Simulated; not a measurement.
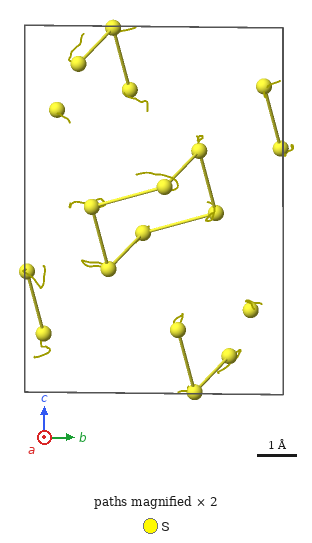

Molecular dynamics of an 18-atom cell of S (set up in R-3), 120 fs long. Lines trace each atom's path, in the colour of its element; spheres stand at the starting positions. The excursions are magnified 2 times. Seen along the a axis in the simulation cell.

Computed with DFT PBE+D3(BJ), scalar-relativistic, plane waves, PAW. Run with plane-wave cutoff 420 eV; k-point mesh 2 × 2 × 2; Fermi-Dirac smearing 0.0689 eV; volume 1.02 times that of the reference cell; Langevin thermostat and barostat (NPT); set temperature 800 K; time step 3 fs; friction 0.02 per fs; target pressure 0 GPa.

Question: How do the atoms move?

Answer: In the second half of the run the atoms are, in the root-mean-square, this far from where they began (common drift taken out): S 0.23 Å. The heavy atoms stay within a fraction of a molecule's size of their starting places; so short a run doesn't tell a liquid from a solid.

The PBE+D3(BJ) dynamics run behind this (18 atoms in its input) took 2.1 min (wall time) on 4 threads of Arm Neoverse V1. Command: `dft run input.yaml --threads 4 --pin off --max-ram 5120MiB --backend cpu --events-out ev --progress --plain --runs-dir out`. The host was shared with other jobs. The program was a development build.
